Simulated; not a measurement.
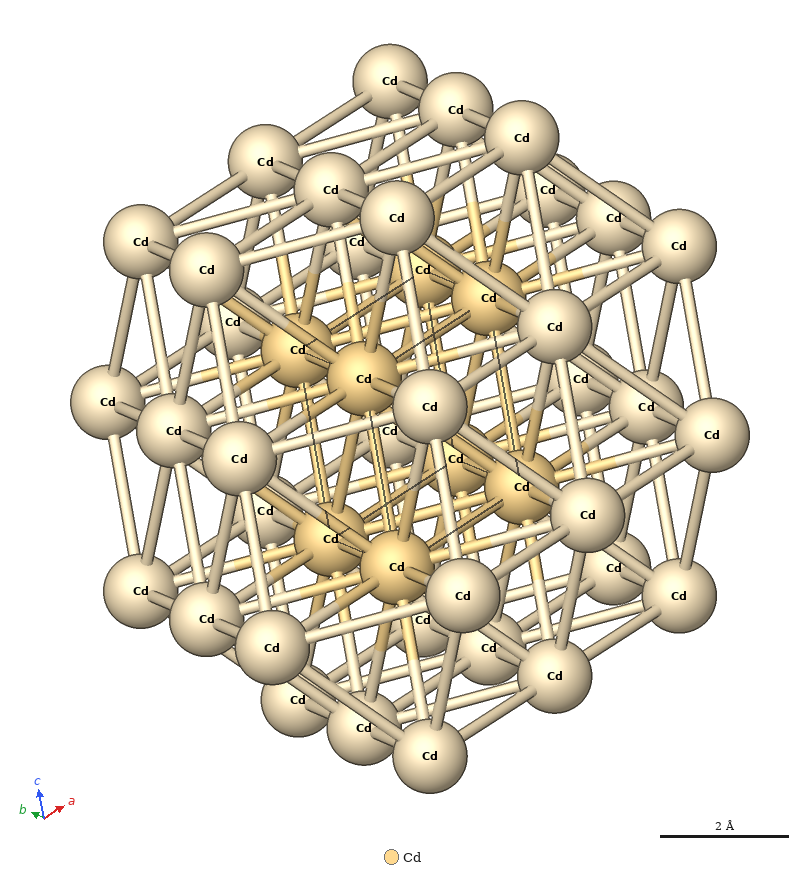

The figure gives a ball-and-stick picture of the atoms, viewed slightly off an axis. The box is the simulation cell; atoms on or close to its faces, edges and corners are drawn wherever they repeat. Bonded atoms from the next cells complete the picture, in fainter colours.

The input file of the run:
```yaml
crystal:
  lattice:
    - [0.0, 2.2681468454, 2.2681468454]
    - [2.2681468454, 0.0, 2.2681468454]
    - [2.2681468454, 2.2681468454, 0.0]
  atoms:
    - { symbol: Cd, position: [0.0, 0.0, 0.0] }
basis:
  ecutwfc: 420
kpoints:
  mp_grid: { grid: [16, 16, 16] }
hamiltonian:
  xc: pbesol
scf:
  occupations: { method: gaussian, width: 0.1 }
output:
  forces: true
  stress: true
  eigenvalues: true
  write_density: true
  write_potential: true
  elf: true
  volumetric_format: npy
```
Run as:
```sh
dft run input.yaml --threads 1 --pin off --max-ram 1331MiB --backend cpu --events-out ev --progress --plain --runs-dir out
```

The calculation used DFT PBEsol, scalar-relativistic, plane waves, PAW, with a basis cut at 420 eV, k-grid 16×16×16, Gaussian smearing of 0.1 eV, no spin polarisation.

What is the band gap, if any?

Answer. No gap: in this calculation bands cross the Fermi level.

What pressure does the calculation give for this cell?

Answer. The computed pressure is -4.5 GPa (stretched: it would shrink).

The initial geometry was a structure listed in the Materials Project. The cell was then strained or its atoms displaced on purpose. The program was used for an electronic-structure calculation on it.

At this level of theory the cell isn't at rest (stretched, at -4 GPa), so its distances can differ from those at equilibrium, the more so the softer the solid.

The PBEsol single point behind this took 1.8 s (wall time) on one thread (processor not recorded). The program was a development build.
